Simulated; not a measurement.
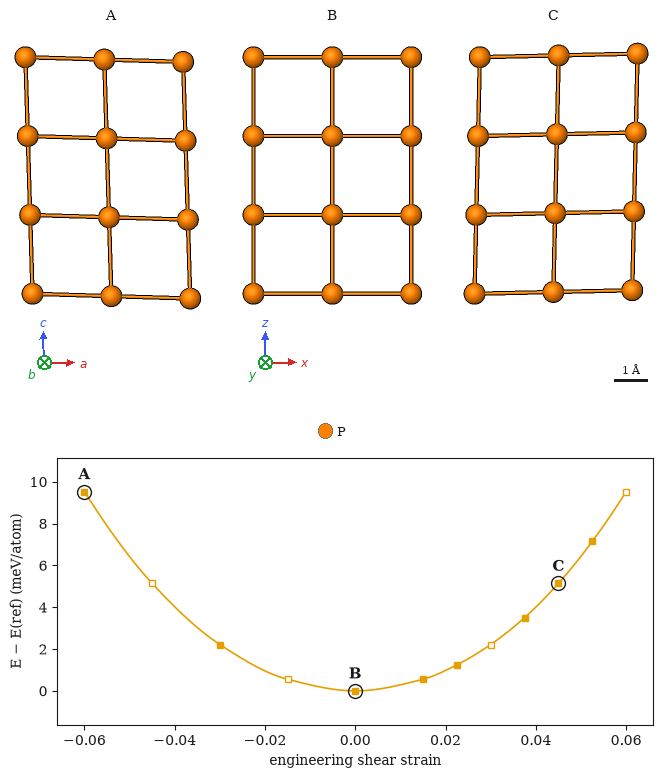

Crystalline P (Pm-3m): the cell is strained in shear in the xz plane, with the atoms kept at their fractional coordinates. x, y and z are the Cartesian axes of the input. The lettered frames are marked on the plot. Hollow markers are points alike by symmetry, not computed again. Style: ball-and-stick. Shown: the cell of the calculation, repeated 2 × 3 × 3 with one cell outlined, along the b axis.

Method: DFT PBEsol+D3(BJ), scalar-relativistic, plane waves, PAW. Set-up: plane-wave cutoff 420 eV; k-point mesh 24 × 24 × 24; occupations gaussian; smearing width 0.15 eV; no spin polarisation. Energies (free energies at the smearing named) are counted from the relaxed crystal.

Question: What does the scan show?

Answer: Of the computed points the lowest is at the strain 0.00, 0.0 meV/atom. The end points stand at 9.5 meV/atom (−0.06) and 9.5 meV/atom (0.06). The curvature at zero strain, (1/V) d²E/dε², is about 58 GPa; it is C₅₅ with clamped ions. The distortion takes the space group from Pm-3m to Cmmm. At the strain −0.06 the cell of the drawing goes a 2.390 → 2.392 Å, c 2.391 → 2.392 Å, β 90.0° → 93.4°.

Cost: 8 of the runs behind this (PBEsol+D3(BJ) single point) needed 4.8 to 24 s of wall time each (median 17 s), on one thread of Intel Xeon Platinum 8488C (Sapphire Rapids). Launch command: `dft run input.yaml --threads 1 --pin off --max-ram 2560MiB --backend cpu --events-out ev --progress --plain --runs-dir out`. The hosts were shared, and the program was a development build.
